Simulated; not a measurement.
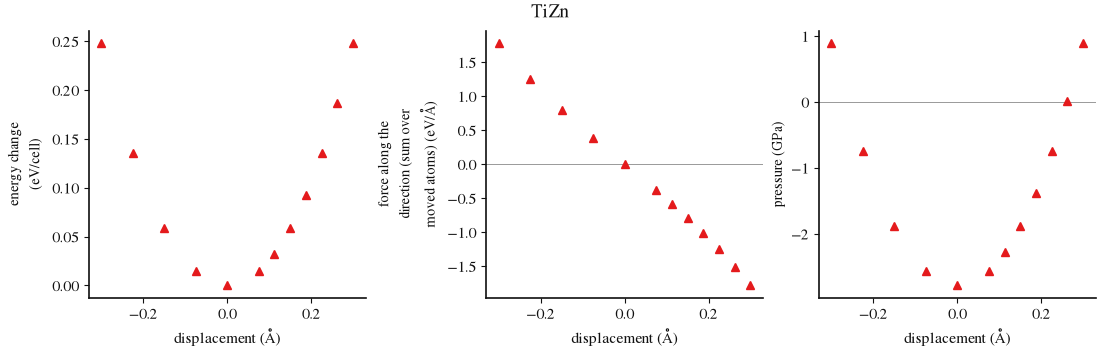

The plot gives the computed energy change, force along the direction (sum over moved atoms) and pressure against displacement for TiZn, space group Pm-3m (No. 221).

The given structure:
```xyz
2
Lattice="3.1237 0.0000 0.0000 0.0000 3.1237 0.0000 0.0000 0.0000 3.1237" Properties=species:S:1:pos:R:3 pbc="T T T"
Ti    1.5619    1.5619    1.5619
Zn    0.0000    0.0000    0.0000
```

How it was computed, with an electronic-structure code: all atoms of one element of a crystal moved along a line, all else fixed, by plane-wave density functional theory with PAW datasets, free energies less that of the undisturbed cell, pressure positive in compression; scalar-relativistic. Level: PBEsol, no spin polarisation.

- wave cutoff: 420 eV
- k mesh: 16×16×16
- occupations: Gaussian
- smearing width: 0.15 eV
- k shift: (0, 0, 0) (mesh steps)
- start: as given
- moved element: Zn
- direction: (−0.5774, −0.5774, −0.5774) (Cartesian unit vector)

The points at displacement −0.225, −0.075, 0.15 and 0.3 follow from computed ones by symmetry.

Is the given structure stable along this path?

Answer. Yes: the energy rises on both sides of the starting structure, which is therefore a minimum along this path.

How does the force along the direction (sum over moved atoms) vary with displacement?

Answer. It falls from 1.78 eV/Å at displacement −0.3000 Å to −1.78 eV/Å at 0.3000 Å, and changes sign near 0.000 Å.

Caveats: reference crystal is not relaxed.

The computed values:

```tsv
displacement (Å)	energy change (eV/cell)	force along the direction (sum over moved atoms) (eV/Å)	pressure (GPa)
-0.3000	0.2482	1.78	0.896
-0.2250	0.1350	1.25	-0.744
-0.1500	0.0585	0.80	-1.887
-0.0750	0.0144	0.39	-2.562
0.0000	0.0000	0.00	-2.785
0.0750	0.0144	-0.39	-2.562
0.1125	0.0326	-0.59	-2.282
0.1500	0.0585	-0.80	-1.887
0.1875	0.0925	-1.02	-1.376
0.2250	0.1350	-1.25	-0.744
0.2625	0.1866	-1.51	0.012
0.3000	0.2482	-1.78	0.896
```

Timing: 8 of the runs behind this (PBEsol single point; inputs of 2 atoms) took 1.7 to 6.4 s of wall time each (median 6.2 s), on one thread (processor not recorded). The program was a development build.
